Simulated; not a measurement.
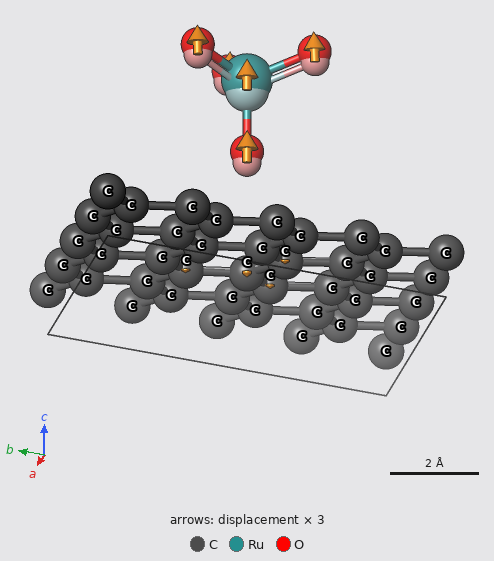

A constrained relaxation of a slab of composition RuC32O4 (cut from the R-3m phase). The starting structure is drawn faded, the final one solid; orange arrows show the displacements, 3 times their true length.

The picture is a ball-and-stick view of the cell of the calculation, outlined in the plane, without the vacuum (origin shifted), seen from a free direction.

Case: 1 RuO4 a cell, donor, over a top C site. The slab is the (0 0 1) face of C with RuO4 on it. 1 atoms are held fixed.

Computed with DFT PBE+D3(BJ), scalar-relativistic, plane waves, PAW. Settings: plane-wave cutoff 420 eV; k-point mesh 2 × 2 × 1; occupations gaussian; smearing width 0.05 eV; no spin polarisation; dipole correction; atoms relaxed in a fixed cell; force threshold 0.04 eV/Å; at most 100 steps.

Describe the change and its energy.

The largest move is that of an O atom, 0.26 Å along the normal (+c). By element the largest moves are O 0.26 Å, Ru 0.25 Å, C 0.05 Å. The cell doesn't change. Near-neighbour distances that change, for instance: O–Ru 1.710 → 1.699 Å. Over 2 geometry steps the energy falls by 53.9 meV per cell of the calculation. The largest force component goes from 0.58 to 0.019 eV/Å.

Cost: the PBE+D3(BJ) relaxation behind this (37 atoms in its input) took 33 s on 4 threads of Intel Xeon 6975P-C (Granite Rapids), with a peak memory of 4.2 GiB. Launch command: `dft run input.yaml --threads 4 --pin off --max-ram 10240MiB --backend cpu --events-out ev --progress --plain --runs-dir out`. The host was shared, so the time is rough. The program was a development build.
